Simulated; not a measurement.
Consider NiSe2.

The calculation's input:

```
crystal:
  lattice:
    - [5.9629, 0.0, 0.0]
    - [0.0, 5.9629, 0.0]
    - [0.0, 0.0, 5.9629]
  atoms:
    - { symbol: Ni, position: [0.0, 0.0, 0.0] }
    - { symbol: Ni, position: [0.5, 0.0, 0.5] }
    - { symbol: Ni, position: [0.5, 0.5, 0.0] }
    - { symbol: Ni, position: [0.0, 0.5, 0.5] }
    - { symbol: Se, position: [0.383, 0.383, 0.383] }
    - { symbol: Se, position: [0.117, 0.617, 0.883] }
    - { symbol: Se, position: [0.883, 0.117, 0.617] }
    - { symbol: Se, position: [0.617, 0.883, 0.117] }
    - { symbol: Se, position: [0.617, 0.617, 0.617] }
    - { symbol: Se, position: [0.883, 0.383, 0.117] }
    - { symbol: Se, position: [0.117, 0.883, 0.383] }
    - { symbol: Se, position: [0.383, 0.117, 0.883] }
basis:
  ecutwfc: 420
kpoints:
  mp_grid: { grid: [6, 6, 6] }
hamiltonian:
  xc: pbe
scf:
  occupations: { method: gaussian, width: 0.1 }
output:
  forces: true
  stress: true
  eigenvalues: true
  populations: true
  write_density: true
  write_potential: true
  elf: true
  volumetric_format: npy
```

Run with:

```sh
dft run input.yaml --threads 2 --pin off --max-ram 5120MiB --backend cpu --events-out ev --progress --plain --runs-dir out
```

Below, planes, directions and counts refer to the conventional cell (a = 5.96 Å, b = 5.96 Å, c = 5.96 Å, α = 90.00°, β = 90.00°, γ = 90.00°).

Space group Pa-3; not relaxed (largest force 0.4 eV/Å); computed without spin polarisation.

Computed with DFT PBE, scalar-relativistic, plane waves, PAW.

Predict the valence pseudo-density and electron localisation function between the atoms.

Ni–Se (2.49 Å): ρ at the midpoint is about 0.43 e/Å³; the ELF is about 0.50 at the midpoint.

Metal or insulator at this level of theory?

It has no gap at the Fermi level in this calculation; for some compounds with open d or f shells that is a failure of the functional, or of the magnetic order tried, and not a property.

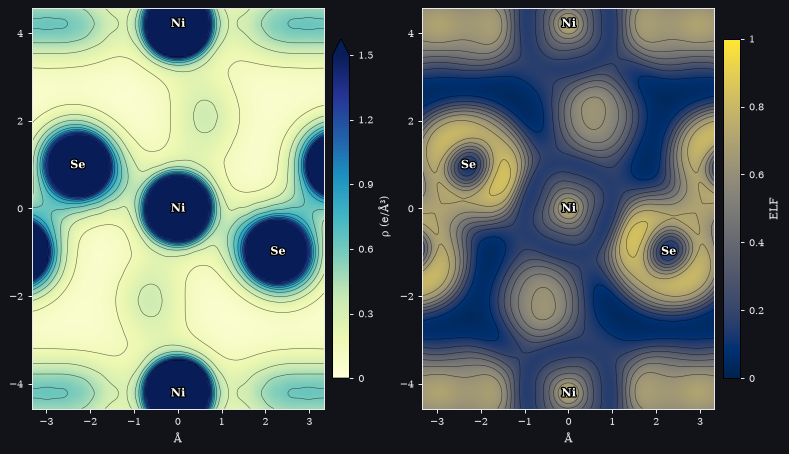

Computed valence pseudo-density and electron localisation function on the (110) plane of the conventional cell, in this order. 

In a PAW calculation such maps are meaningful between the atoms, not at the nuclei.

The PBE single point behind this (12 atoms in its input) needed 29 s of wall time on 2 threads of Arm Neoverse V1. The host was shared, so the time is rough. The program was a development build.
